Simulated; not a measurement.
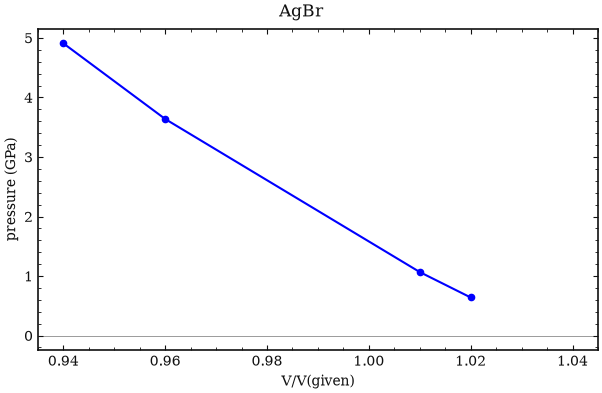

The plot gives the computed pressure against V/V(given) for AgBr, space group Fm-3m (No. 225).

Starting cell:
```
Ag Br
1.0
     0.00000    2.88610    2.88610
     2.88610    0.00000    2.88610
     2.88610    2.88610    0.00000
Ag Br
1 1
Direct
  0.50000 0.50000 0.50000
  0.00000 0.00000 0.00000
```

Computed with an electronic-structure code: periodic Kohn-Sham DFT of a crystal at fixed atoms, scaled to the stated factor times the given cell; pressure positive in compression. Level: PBE.

- method: frozen-core PAW
- relativity: scalar
- k mesh: 7×7×7
- occupations: Fermi–Dirac
- smearing width: 0.03 eV
- wave cutoff: 420 eV
- PAW set: soft_2

V(given) is 24.04 Å³/atom.

The point at V/V(given) 1.04 is left out of the plot. What does the calculation give there?

| V/V(given) | pressure (GPa) |
| --- | --- |
| 1.04 | −0.137 |

Run times: 5 timed runs behind this (inputs of 2 atoms) took 1.6 to 1.8 s of wall time each (median 1.6 s), on one thread of Intel Xeon 6975P-C (Granite Rapids). The hosts were shared, and the program was a development build.
